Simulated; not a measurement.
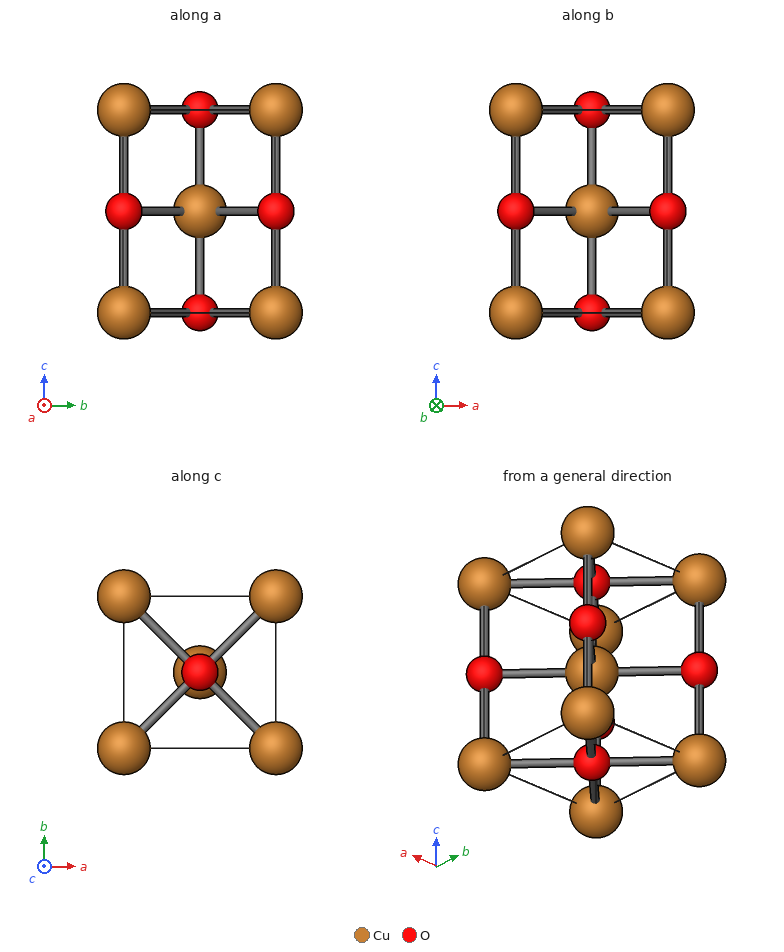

This ball-and-stick model is shown along the a axis, along the b axis, along the c axis and from a general direction. Thin lines show the conventional unit cell, with boundary atoms drawn in all their periodic places.

### What ratio of elements does the structure have?

CuO. The cell holds 2 Cu, 2 O, counting shared atoms by their share.

### Lattice type?

Body-centred tetragonal.

### Which space group does it belong to?

I4/mmm (No. 139), with Cu on 2a and O on 2b.

### Give the coordination environment of Cu.

Six O in a distorted octahedral arrangement.

### Describe the bonded network.

The bonds build a three-dimensional framework.

Starting structure: a structure listed in the Materials Project. The cell was then strained or its atoms displaced on purpose. It went into a calculation with the program.

At this level of theory the cell isn't at rest (stretched, at -13 GPa), so its distances can differ from those at equilibrium, the more so the softer the solid.

The PBE single point behind this (2 atoms in its input) needed 12 s of wall time on one thread (processor not recorded). Launch command: `dft run input.yaml --threads 1 --pin off --max-ram 2560MiB --backend cpu --events-out ev --progress --plain --runs-dir out`. The program was a development build.
